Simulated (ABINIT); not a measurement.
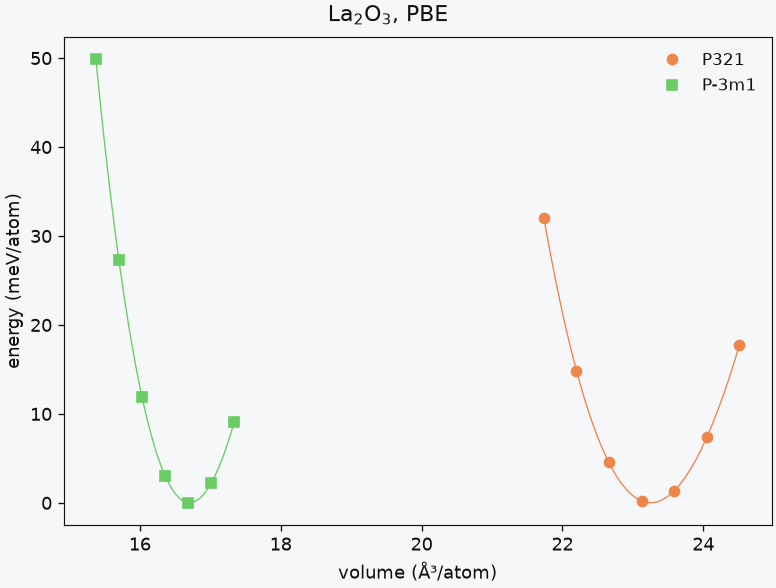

The plot gives the computed energy against volume, with one curve for each structure, for La₂O₃. Each energy curve has its own zero, so the curves don't rank the structures.

How it was computed, with ABINIT 10.8.3: plane-wave DFT, no spin polarisation; energies at scaled volumes of the given cell, shape and fractions fixed, counted from the fit's minimum, third-order Birch-Murnaghan fit. Level: PBE.

occupations Fermi–Dirac; smearing width 0.05 eV; potentials JTH PAW PBE v2.0; wave cutoff 625.9 eV.

Settings that differ: P321: k mesh 5×5×8; P-3m1: k mesh 8×8×5.

Order the curves by fitted equilibrium volume, smallest first.

Answer. P-3m1 16.705, P321 23.251 Å³/atom.

Order the curves by fitted bulk modulus, smallest first.

Answer. P321 91.7, P-3m1 129.5 GPa.

Keep in mind: pressures at fixed basis lie under the slope of the energies; the atomic fractions, and in a volume scan the shape, are frozen while scaling, which makes layered, chain and framework solids too stiff.

The computed values:

P321:
```
volume (Å³/atom)  energy (meV/atom)
           21.74              32.03
           22.20              14.81
           22.66               4.53
           23.12               0.20
           23.59               1.33
           24.05               7.36
           24.51              17.73
```

P-3m1:
```
volume (Å³/atom)  energy (meV/atom)
           15.38              49.86
           15.70              27.25
           16.03              11.93
           16.36               3.06
           16.68               0.01
           17.01               2.18
           17.34               9.05
```

Timing: of two timed runs behind this (PBE equation of state; inputs of 5 atoms), the shorter took 18 min of wall time and the longer 24 min, on one thread of AMD EPYC 7R43 (Zen 3) or Arm Neoverse V1. Launch command: `abinit run.abi > log 2>&1`. The hosts were shared with other jobs.
